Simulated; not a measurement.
Input

```
crystal:
  lattice:
    - [5.8880393213, 0.0, 0.0]
    - [0.0, 5.8880393213, 0.0]
    - [0.0, 0.0, 5.8880393213]
  atoms:
    - { symbol: Zn, position: [0.5, 0.5, 0.0] }
    - { symbol: Zn, position: [0.5, 0.0, 0.5] }
    - { symbol: Zn, position: [0.0, 0.5, 0.5] }
    - { symbol: Zn, position: [0.0, 0.0, 0.0] }
    - { symbol: S, position: [0.1017506368, 0.8982493632, 0.3982493632] }
    - { symbol: S, position: [0.8982493632, 0.3982493632, 0.1017506368] }
    - { symbol: S, position: [0.3982493632, 0.1017506368, 0.8982493632] }
    - { symbol: S, position: [0.6017506368, 0.6017506368, 0.6017506368] }
    - { symbol: S, position: [0.8982493632, 0.1017506368, 0.6017506368] }
    - { symbol: S, position: [0.1017506368, 0.6017506368, 0.8982493632] }
    - { symbol: S, position: [0.6017506368, 0.8982493632, 0.1017506368] }
    - { symbol: S, position: [0.3982493632, 0.3982493632, 0.3982493632] }
basis:
  ecutwfc: 520.0
kpoints:
  mp_grid: { grid: [6, 6, 6] }
hamiltonian:
  xc: pbesol
scf:
  occupations: { method: gaussian, width: 0.05 }
output:
  forces: true
  stress: true
  eigenvalues: true
  write_density: true
  write_potential: true
  elf: true
  volumetric_format: npy
```

Launched as:

```sh
dft run input.yaml --threads 4 --pin off --max-ram 8192MiB --backend cpu --events-out ev --progress --plain --runs-dir out
```

Below, planes, directions and counts refer to the conventional cell (a = 5.89 Å, b = 5.89 Å, c = 5.89 Å, α = 90.00°, β = 90.00°, γ = 90.00°).

Space group Pa-3; a cell that goes back to a database of computed crystals (as listed there, or changed since), not necessarily the ambient phase.

All numbers below come from DFT PBEsol, scalar-relativistic, plane waves, PAW.

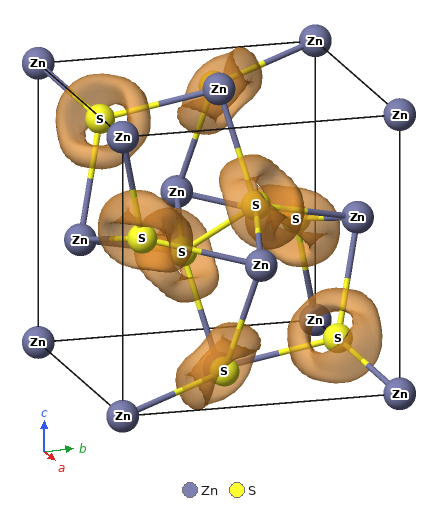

ZnS2. Isosurface of the ELF at 0.85 (orange), seen slightly off an axis. Core shells and regions of very low density are left out. Sticks mark near contacts.

Q: Where are the electrons localised?

A: The surface consists of eight regions wrapped around S (the valence shell of each), counted in one cell of 12 atoms. Regions shared between cells count once.

Values along some short contacts:
S–S (2.08 Å): the ELF peaks at about 0.80 between the atoms; localised, covalent bonding. Zn–S (2.49 Å): the ELF peaks at about 0.90 in the valence shell of S, 0.8 Å from its nucleus, and is about 0.50 at the midpoint.

Timing: the PBEsol single point behind this (12 atoms in its input) took 9.4 s of wall time on 4 threads of Arm Neoverse V1, with a peak memory of 0.88 GiB. The host was shared, and the program was a development build.
